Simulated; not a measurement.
HfO2

Input

```
crystal:
  lattice:
    - [-2.0155992946, 2.0155992946, 5.3802048363]
    - [2.0155992946, -2.0155992946, 5.3802048363]
    - [2.0155992946, 2.0155992946, -5.3802048363]
  atoms:
    - { symbol: Hf, position: [0.0, 0.0, 0.0] }
    - { symbol: Hf, position: [0.75, 0.25, 0.5] }
    - { symbol: O, position: [0.7988187037, 0.7988187037, 0.0] }
    - { symbol: O, position: [0.2011812963, 0.2011812963, 0.0] }
    - { symbol: O, position: [0.9511812963, 0.4511812963, 0.5] }
    - { symbol: O, position: [0.5488187037, 0.0488187037, 0.5] }
basis:
  ecutwfc: 420
kpoints:
  mp_grid: { grid: [8, 8, 8] }
hamiltonian:
  xc: pbe
scf:
  occupations: { method: gaussian, width: 0.02 }
output:
  forces: true
  stress: true
  eigenvalues: true
  write_density: true
  write_potential: true
  elf: true
  volumetric_format: npy
relax:
  adjacent_minimum: "off"
  f_tol: 0.01
  max_steps: 60
  cell: { stress_tol: 0.1 }
```

Run with:

```sh
dft run input.yaml --threads 1 --pin off --max-ram 2560MiB --backend cpu --events-out ev --progress --plain --runs-dir out
```

Below, planes, directions and counts refer to the conventional cell (a = 4.02 Å, b = 4.02 Å, c = 10.65 Å, α = 90.00°, β = 90.00°, γ = 90.00°).

The fields are those of the relaxed geometry.

Space group I4₁/amd; a structure from a database of computed crystals, not necessarily the ambient phase.

Method: DFT PBE, scalar-relativistic, plane waves, PAW.

The density is the valence pseudo-density of a PAW calculation; it isn't the true density close to the nuclei.

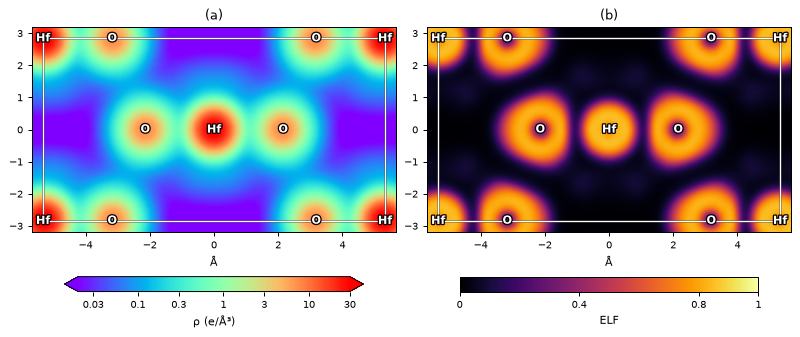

Figure 1. (a) valence charge density (pseudo); (b) ELF on the (110) plane of the conventional cell.

### What do the fields say about this system?

The section cuts through Hf and O sites.
Hf–O (2.15 Å): ρ at the midpoint is about 0.65 e/Å³; the ELF peaks at about 0.85 in the valence shell of O, 0.6 Å from its nucleus, and drops to about 0.15 between the two atoms (no localised pair shows between them).
Between the atoms the lowest density in this plane is 0.01 e/Å³.
The features right at Hf lie inside the PAW spheres, where the map follows smoothed inner orbitals and isn't to be read closely.

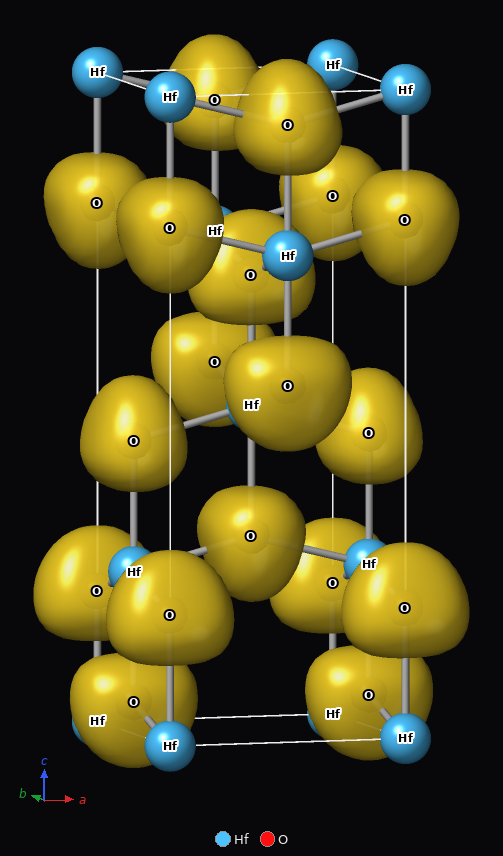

Figure 2. Isosurface of the ELF at 0.6 (yellow), seen slightly off an axis. Core shells and regions of very low density are left out. Sticks mark near contacts.

### Describe the localisation domains.

At this value the surface marks out eight regions wrapped around O (the valence shell of each), counted in one cell of 12 atoms. Any copies at cell faces, edges or corners count once.


Hf–O (2.07 Å): the ELF peaks at about 0.85 in the valence shell of O, 0.6 Å from its nucleus, and drops to about 0.20 between the two atoms: no shared electron pair shows on this line.

### Does the calculation give a band gap?

It is gapped, with a Kohn–Sham gap of 4.4 eV on the k-point mesh, an upper bound to the gap of this method.

The PBE cell relaxation behind this (6 atoms in its input) took 2 min of wall time on one thread of Intel Xeon Platinum 8259CL (Skylake/Cascade Lake), with a peak memory of 0.59 GiB. The host was shared, so the time is rough. The program was a development build.
